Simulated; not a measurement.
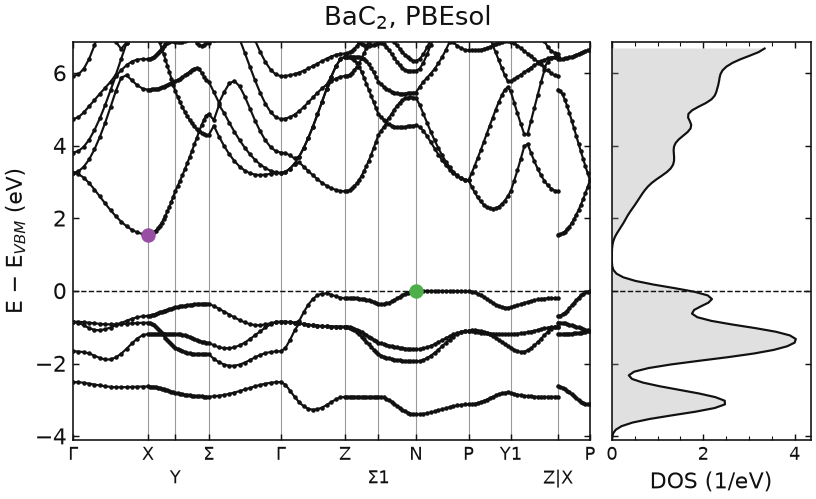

What does this figure show?

Band structure and density of states of BaC$_{2}$, space group I4/mmm, 3 atoms in the primitive cell (a = 4.407 Å, c = 7.269 Å (tetragonal axes)). Computed with an electronic-structure code: PBEsol, built-in PAW, no spin polarisation, no spin-orbit coupling, 9×9×9 k mesh, 420 eV cutoff, Fermi-Dirac smearing of 0.05 eV. Energies are counted from the top of the valence band. The DOS curve is built from the levels of the k mesh with Gaussians 0.55 eV wide, which also blur the band edges; ripples of that width can come from the mesh.

The material is gapped. The gap along this path is 1.55 eV and indirect, from the valence-band top at N to the conduction-band bottom at X; the smallest direct gap is 2.24 eV, between X and P. At P the top valence band lies only 0.01 eV lower. The top valence level at N is a single band, not degenerate (spin aside). The top valence band spans 0.9 eV and the lowest conduction band 3.0 eV. The direct gaps are 4.56 eV at N, 3.20 eV at Y1 and 4.10 eV at Γ.

Spin-orbit coupling is left out, which matters for Ba. The PAW data sets were made with another functional. LDA, GGA and most meta-GGA functionals understate gaps. The cell comes from a database of computed structures, and whether it is the stable form of this composition wasn't checked. In reduced coordinates of the cell that was run, X is (0, 0, 0.5), Y is (−0.184, 0.184, 0.5), Σ is (−0.342, 0.342, 0.342), Z is (0.5, 0.5, −0.5), Σ1 is (0.342, 0.658, −0.342), N is (0, 0.5, 0), P is (0.25, 0.25, 0.25) and Y1 is (0.5, 0.5, −0.184).

Timing: the PBEsol band structure behind this (3 atoms in its input) needed 5.5 s of wall time on 2 threads of Arm Neoverse V2, with a peak memory of 0.39 GiB. Command: `dft run input.yaml --threads 2 --pin off --max-ram 5632MiB --backend cpu --events-out ev --progress --plain --runs-dir out`. The host was shared, so the time is rough. The program was a development build.
